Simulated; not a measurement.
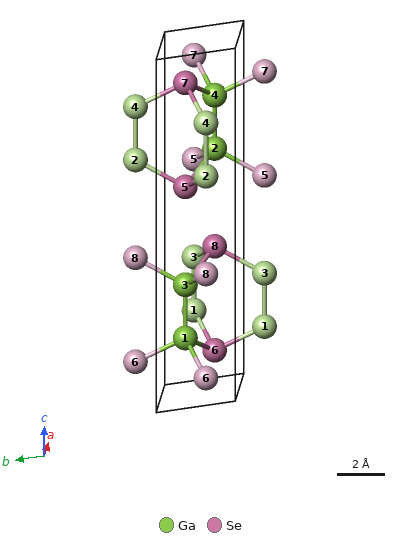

*The structure (ball-and-stick view of the cell of the calculation, seen at an oblique angle; neighbours outside the cell are drawn fainter; atoms are numbered from 1 in the order of the input).*

Single-point calculation, with input and output: GaSe

GaSe (P6₃/mmc, 8 atoms in the cell), computed with DFT, PBEsol, plane waves, PAW, no spin polarisation.

The structure derives from an entry of the Crystallography Open Database. The geometry comes from this level: r2scan-rvv10. It belongs to a series of runs on one base structure; here: drawn settings. Figures and captions count atoms from 1; the log counts them from 0 in places.

**Log**
```
Engine: dft, aarch64-unknown-linux-gnu
Pseudopotentials: kind: paw
Pseudopotential: Ga, paw, valence charge 13, recommended cutoff 420 eV (normal), Ga.paw
Pseudopotential: Se, paw, valence charge 16, recommended cutoff 420 eV (normal), Se.paw
Functional definition: PBEsol
  exchange = pbesol_x
  correlation = pbesol_c
Crystal: 8 atoms, lattice volume = 196.650 Å³
Basis set: ecut = 420 eV, 3893 PW (Γ)
Bands: 70, of which v1, the nominal top of the filled ones, is band 58 counted from 1 (57 counted from 0)
Symmetry: 24 space group operations
Space group: P63/mmc (ITA 194), of the structure as read, at distance tolerance 5.8e-5 Å
k-points: 14 of 72
Non-local potential: Ga, projectors of the file, l = 0: 2, l = 1: 2, l = 2: 3, l = 3: 1
Non-local potential: Se, projectors of the file, l = 0: 2, l = 1: 2, l = 2: 3, l = 3: 1
PAW form: soft (Blöchl's): semilocal exchange-correlation on the pseudo side does not see the compensation charge
PAW frozen core: Ga, regenerated for the run's functional, and the local potential with it (the file was generated under x = pbe(κ = 0.804, μ = 0.2195149727645171), c = pbe(β = 0.06672455060314922))
PAW frozen core: Se, regenerated for the run's functional, and the local potential with it (the file was generated under x = pbe(κ = 0.804, μ = 0.2195149727645171), c = pbe(β = 0.06672455060314922))
PAW one-centre angular grid: Ga, 590 points (default); XC on 64 Gauss nodes
PAW one-centre angular grid: Se, 590 points (default); XC on 64 Gauss nodes
Initial density: superposition of atomic densities (neutral atoms: chi_scale 0, normalization atom), corrected by the library's trained network
Initial wavefunctions: pseudopotential atomic-orbital guess
Functional: x = pbesol(κ = 0.804, μ = 0.12345679012345678), c = pbesol(β = 0.046)
SCF iter   1: F=—  HF=-36674.067828 eV  |F-HF|=—  |Δ(HF+E_count)|=         —  Δρ=2.86e-3  dr2=2.40e-2  ethr=1.77e-3  ⟨swp⟩=4.7  Hψ=3228  notcnv=0  defer=133
preconditioner: auto → Resta (q_TF=auto, 2.499 Å⁻¹)  ε∞=3.5  [insulator: Δε(μ)=0.880 eV  Ē_g=14.579 eV  n_scr=66 (ndim 8)  ℏωp=23.1 eV  f_vac=0.110  ε∞_Penn≈3.5]
SCF iter   2: F=—  HF=-36674.060750 eV  |F-HF|=—  |Δ(HF+E_count)|=   7.08e-3  Δρ=1.16e-3  dr2=2.86e-3  ethr=2.07e-5  ⟨swp⟩=2.1  Hψ=1665  notcnv=0  defer=140
SCF iter   3: F=—  HF=-36674.060757 eV  |F-HF|=—  |Δ(HF+E_count)|=   6.67e-6  Δρ=5.73e-4  dr2=7.27e-4  ethr=2.46e-6  ⟨swp⟩=2.6  Hψ=1245  notcnv=0  defer=140
SCF iter   4: F=—  HF=-36674.060901 eV  |F-HF|=—  |Δ(HF+E_count)|=   1.44e-4  Δρ=1.95e-4  dr2=8.17e-5  ethr=6.27e-7  ⟨swp⟩=2.0  Hψ=1432  notcnv=0  defer=137
SCF iter   5: F=—  HF=-36674.060869 eV  |F-HF|=—  |Δ(HF+E_count)|=   3.13e-5  Δρ=6.85e-5  dr2=1.01e-5  ethr=7.05e-8  ⟨swp⟩=2.0  Hψ=1407  notcnv=0  defer=105
SCF iter   6: F=—  HF=-36674.060941 eV  |F-HF|=—  |Δ(HF+E_count)|=   7.14e-5  Δρ=1.26e-5  dr2=3.94e-7  ethr=8.75e-9  ⟨swp⟩=2.0  Hψ=1367  notcnv=0  defer=105
SCF iter   7: F=—  HF=-36674.060941 eV  |F-HF|=—  |Δ(HF+E_count)|=   4.83e-7  Δρ=4.37e-6  dr2=4.65e-8  ethr=3.39e-10  ⟨swp⟩=2.0  Hψ=1687  notcnv=0  defer=105
SCF iter   8: F=—  HF=-36674.060941 eV  |F-HF|=—  |Δ(HF+E_count)|=   1.15e-8  Δρ=1.62e-6  dr2=7.25e-9  ethr=4.01e-11  ⟨swp⟩=2.0  Hψ=1687  notcnv=0  defer=105
SCF iter   9: F=—  HF=-36674.060941 eV  |F-HF|=—  |Δ(HF+E_count)|=   1.73e-8  Δρ=4.85e-7  dr2=5.65e-10  ethr=6.25e-12  ⟨swp⟩=2.0  Hψ=1687  notcnv=0  defer=105
SCF iter  10: F=—  HF=-36674.060941 eV  |F-HF|=—  |Δ(HF+E_count)|=   1.03e-9  Δρ=1.87e-7  dr2=1.13e-10  ethr=1.00e-12  ⟨swp⟩=2.0  Hψ=1687  notcnv=0  defer=105
SCF iter  11: F=-36674.060941 eV  HF=-36674.060941 eV  |F-HF|=7.28e-12  |Δ(HF+E_count)|=  5.09e-11  Δρ=4.72e-8  dr2=6.82e-12  ethr=1.00e-12  ⟨swp⟩=7.9  Hψ=4132  notcnv=0
SCF 1 converged in 11 iterations: F = -36674.060941 eV  dr2 = 6.82e-12
  greatest PAW one-centre occupation: 1.000 electrons in one spin orbital (limit 2), on the Se atom at site 6 (counted from 0), in its partial waves of l = 2
```

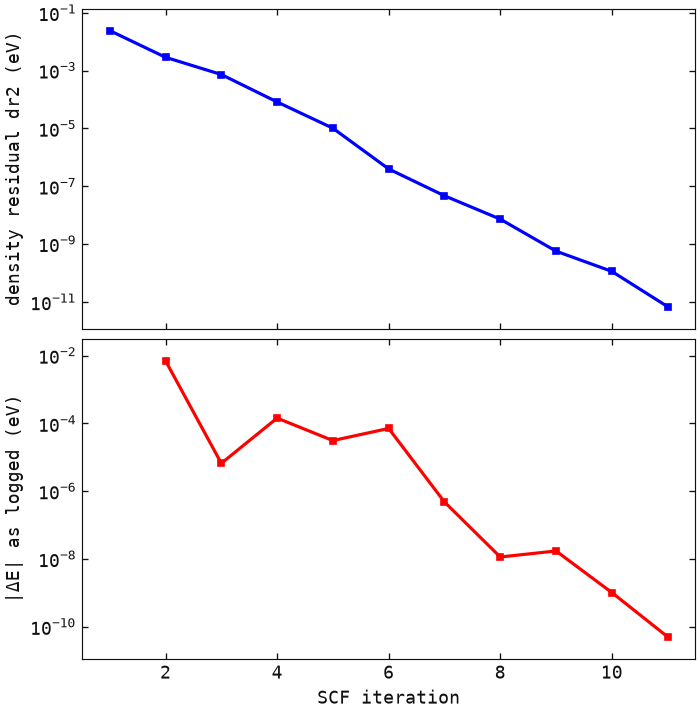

*Convergence of the self-consistent field: density residual dr2 and size of the energy change against the SCF iteration.*

The residual falls at every step.

```
NSCF: frozen V_eff on 14 k-points
SCF converged after 11 iterations
Free energy (F): -36674.060941 eV
Harris-Foulkes:  -36674.060941 eV  (|F-HF|=7.28e-12)
Internal energy: -36674.060941 eV  (E = F + TS)
E sigma→0 (E₀):  -36674.060941 eV
Fermi energy:    7.180778 eV
--- Per-component energies (eV) ---
  E_band       = -1885.665470
  E_kinetic    = 937.023109
  E_local      = -19036.959920  (includes V_loc(G=0)·N_el)
  E_nonlocal   = -667.824129
  E_hartree    = 9138.844870
  E_xc         = -687.135973
  E_vxc        = -624.274987  (∫ρ·V_xc dr)
  E_paw        = -15267.881636  (= ΣΔE_a)
  E_vpaw       = -771.316536  (= ΣTr[D̂ρ^β])
  E_aug_tail   = -0.002844  (compensation charges beyond the density's cutoff)
  E_ewald      = -11097.610131
  E_core_change = 7.485713  (= ΣΔE_core)
  E_smearing   = -0.000000  (= −TS)
  E_closure    = 0.000000  (closes the sum)
  Σ components = -36674.060941   (vs F -36674.060941, Δ=0.00e0)
--- Band table (eV; the first three rows and the last of 14) ---
  k-point 0: bands = ["-40.5958", "-40.5958", "-40.5958", "-40.5958", "-40.5958", "-40.5958", "-40.5958", "-40.5958", "-40.5547", "-40.5547", "-40.5547", "-40.5547", "-40.5546", "-40.5546", "-40.5546", "-40.5546", "-40.5400", "-40.5400", "-40.5399", "-40.5399", "-7.9810", "-7.9804", "-7.8488", "-7.8488", "-7.8487", "-7.8487", "-7.7853", "-7.7853", "-7.7853", "-7.7853", "-7.7836", "-7.7836", "-7.7835", "-7.7835", "-7.6528", "-7.6413", "-7.6265", "-7.6265", "-7.6264", "-7.6264", "-7.1257", "-6.9584", "-6.8829", "-6.7060", "0.0636", "0.4249", "2.4874", "3.5000", "5.6088", "5.7380", "5.7380", "5.8423", "5.8423", "5.8676", "5.8676", "5.9777", "5.9777", "7.1808", "8.0680", "8.9806", "9.2688", "9.3889", "11.1050", "11.1050", "11.1825", "11.1825", "12.4609", "12.4609", "12.6233", "12.6233"]
  k-point 1: bands = ["-40.5958", "-40.5958", "-40.5958", "-40.5958", "-40.5958", "-40.5958", "-40.5958", "-40.5958", "-40.5547", "-40.5547", "-40.5547", "-40.5547", "-40.5546", "-40.5546", "-40.5546", "-40.5546", "-40.5400", "-40.5400", "-40.5399", "-40.5399", "-7.9807", "-7.9807", "-7.8487", "-7.8487", "-7.8487", "-7.8487", "-7.7853", "-7.7853", "-7.7853", "-7.7853", "-7.7836", "-7.7836", "-7.7836", "-7.7836", "-7.6472", "-7.6472", "-7.6264", "-7.6264", "-7.6264", "-7.6264", "-7.0681", "-7.0681", "-6.7682", "-6.7682", "0.2242", "0.2242", "2.9520", "2.9520", "5.7712", "5.7712", "5.7712", "5.7712", "5.9416", "5.9416", "5.9416", "5.9416", "6.3216", "6.3216", "8.6714", "8.6714", "9.3187", "9.3187", "11.1419", "11.1419", "11.1419", "11.1419", "12.5434", "12.5434", "12.5434", "12.5434"]
  k-point 2: bands = ["-40.5958", "-40.5958", "-40.5958", "-40.5958", "-40.5956", "-40.5956", "-40.5956", "-40.5956", "-40.5548", "-40.5548", "-40.5547", "-40.5547", "-40.5547", "-40.5547", "-40.5546", "-40.5546", "-40.5399", "-40.5399", "-40.5398", "-40.5398", "-7.9905", "-7.9877", "-7.9139", "-7.9085", "-7.8731", "-7.8642", "-7.8459", "-7.8457", "-7.7887", "-7.7887", "-7.7760", "-7.7759", "-7.7739", "-7.7739", "-7.6689", "-7.6659", "-7.6284", "-7.6283", "-7.5657", "-7.5655", "-6.7993", "-6.6463", "-6.5948", "-6.4275", "0.2391", "0.4936", "2.5906", "2.9756", "4.0077", "4.2104", "4.2820", "4.9648", "5.2962", "5.4266", "5.4720", "5.6153", "6.0323", "6.9014", "9.4031", "9.5869", "9.7333", "9.8904", "11.0764", "11.3016", "11.5684", "11.5878", "11.7575", "12.1747", "13.2643", "13.3167"]
  k-point 13: bands = ["-40.5954", "-40.5954", "-40.5954", "-40.5954", "-40.5953", "-40.5953", "-40.5953", "-40.5953", "-40.5549", "-40.5549", "-40.5548", "-40.5548", "-40.5548", "-40.5548", "-40.5547", "-40.5547", "-40.5395", "-40.5395", "-40.5395", "-40.5395", "-8.0742", "-8.0742", "-7.9998", "-7.9998", "-7.9373", "-7.9373", "-7.8593", "-7.8593", "-7.7869", "-7.7869", "-7.7621", "-7.7621", "-7.7460", "-7.7460", "-7.6585", "-7.6585", "-7.6531", "-7.6531", "-7.5046", "-7.5046", "-5.3615", "-5.3615", "-5.2723", "-5.2723", "-0.2686", "-0.2686", "0.7247", "0.7247", "2.3860", "2.3860", "2.8433", "2.8433", "4.1915", "4.1915", "4.5578", "4.5578", "5.1930", "5.1930", "8.8594", "8.8594", "9.7406", "9.7406", "11.2431", "11.2431", "11.8629", "11.8629", "13.2699", "13.2699", "14.4193", "14.4193"]
```

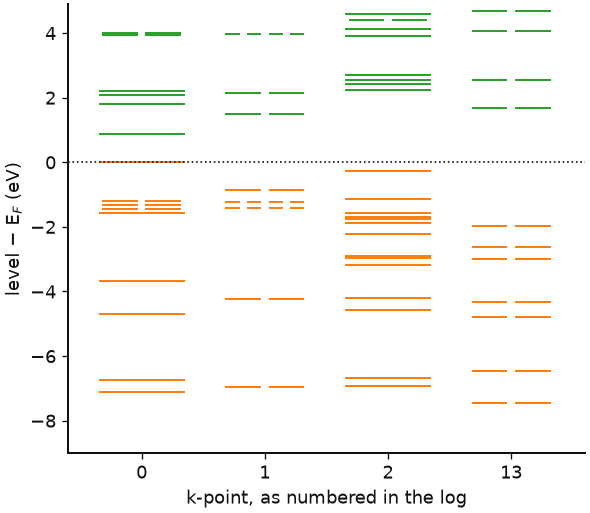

*Kohn–Sham levels near the Fermi level (dotted) at the few k-points that the log prints; levels within 0.02 eV of each other stand side by side.*

Among these points the highest filled and lowest empty levels are 0.89 eV apart, which is the gap on the mesh.

This output came from the following input.

**Input file**
```yaml
crystal:
  lattice:
    - [3.7538612307, 0.0, 0.0]
    - [-1.8769306153, 3.2509391881, 0.0]
    - [0.0, 0.0, 16.1141079292]
  atoms:
    - { symbol: Ga, position: [0.3333333333, 0.6666666667, 0.1745425018] }
    - { symbol: Ga, position: [0.6666666667, 0.3333333333, 0.6745425018] }
    - { symbol: Ga, position: [0.3333333333, 0.6666666667, 0.3254574982] }
    - { symbol: Ga, position: [0.6666666667, 0.3333333333, 0.8254574982] }
    - { symbol: Se, position: [0.3333333333, 0.6666666667, 0.6026783695] }
    - { symbol: Se, position: [0.6666666667, 0.3333333333, 0.1026783695] }
    - { symbol: Se, position: [0.3333333333, 0.6666666667, 0.8973216305] }
    - { symbol: Se, position: [0.6666666667, 0.3333333333, 0.3973216305] }
kpoints:
  mp_grid: { grid: [6, 6, 2] }
hamiltonian:
  xc: pbesol
scf:
  occupations: { method: fixed }
output:
  optics:
    e_range: [2, 30]
    de: 0.2
    sigma: 0.25
    scissors: 1.0
    scheme: gaussian
    bands: auto
    kdotp_interpolation: "off"
```

Run as:
```bash
dft run input.yaml --threads 4 --pin off --max-ram 5529MiB --backend cpu --events-out ev --progress --plain --runs-dir out
```

**Key numbers**

- outcome: converged
- space group (tolerance 0.01 Å): P6₃/mmc (194)
- electrons treated: 116
- free energy: −36674.0609 eV
- Fermi energy: 7.181 eV
- gap on the k-point mesh: 0.89 eV
- hardware: 4 threads of Arm Neoverse N1, 98 GiB of memory available, shared host
- wall time: 58 s (CPU time 3.6 min)
- peak memory: 1.4 GiB

**Remarks**

Settings noted for this run: drawn settings.
